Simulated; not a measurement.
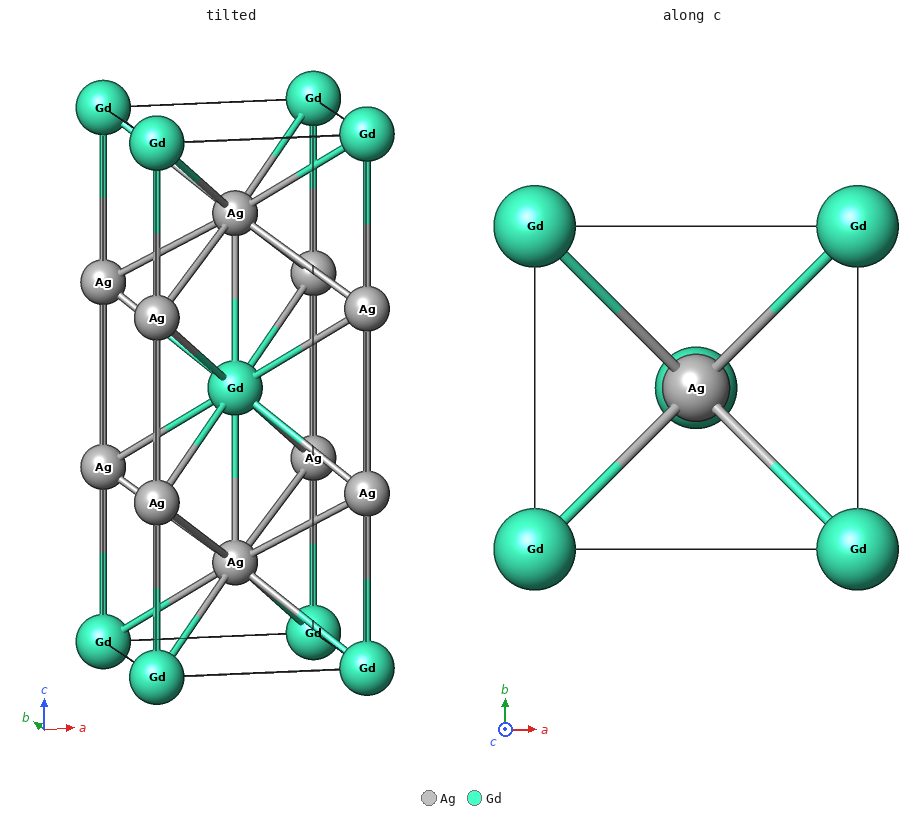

The image is a ball-and-stick drawing of a crystal, viewed slightly off an axis and along the c axis. The wireframe shows the conventional unit cell. Cell: a = 3.70 Å, b = 3.70 Å, c = 9.24 Å, α = 90.00°, β = 90.00°, γ = 90.00°.

What is drawn is a structure as deposited in the Crystallography Open Database, scaled to 96.4 % of the listed volume; it hasn't been relaxed. An electronic-structure calculation with the program was run on it.

**Describe the crystal.**

Formula: GdAg2. Space group I4/mmm (No. 139), lattice body-centred tetragonal. It has 6 atoms to the cell (2 Gd, 4 Ag). Ag is linked to five Ag and five Gd (about 3.0 to 3.2 Å to Ag, 3.1 Å to Gd). Each Gd atom is coordinated by ten Ag at about 3.0 Å. The bonds build a three-dimensional framework.

The numbers come from DFT, PAW plane waves, PBE, using a 420 eV plane-wave basis, k-points about 0.28 Å⁻¹ apart, Fermi-Dirac smearing of 0.072 eV, collinear spins.

**Which atoms carry magnetic moments in this run, and how do they order?**

The state reached is antiferromagnetic. Sizes: Gd 7.0 μB; net moment 0.0 μB in the run's cell of 6 atoms.

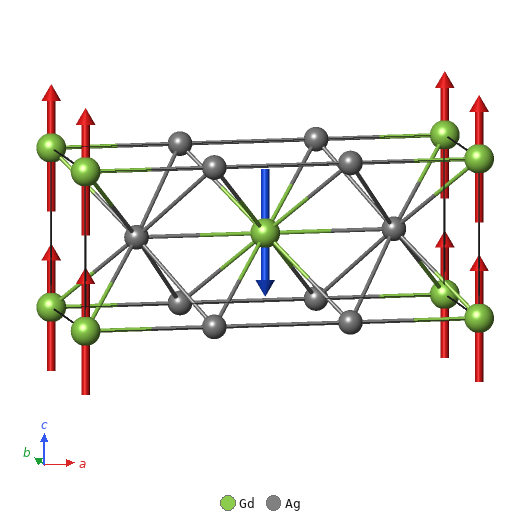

Site moments above 0.25 μB as arrows, small induced ones on non-metal atoms left out (red along the largest or up, blue against, purple across). The run's cell of 6 atoms is drawn, so axes and origin can differ from the first picture.

**Is it conducting or gapped at this level?**

A metal: bands cross the Fermi level.

**What Bader charges do the atoms carry?**

Gd +1.39 e; Ag -0.69 e.

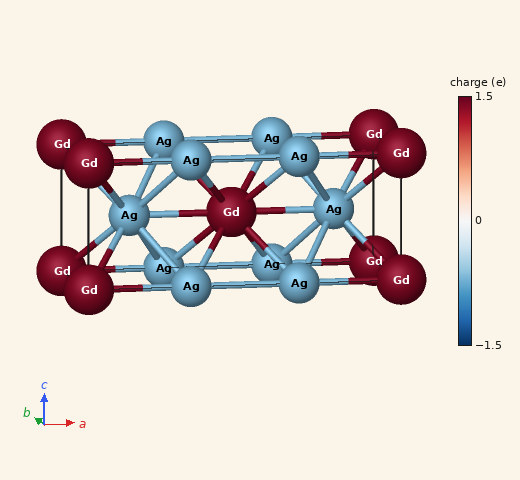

The atoms coloured by those charges. The run's cell of 6 atoms is drawn, so axes and origin can differ from the first picture.

**Is this an equilibrium geometry for the method given?**

No. The largest force is 0.03 eV/Å. The pressure is 5.0 GPa, so the cell would expand.

Timing: the run behind this (6 atoms in its input) took 75 s of wall time on one thread (processor not recorded). The program was a development build.
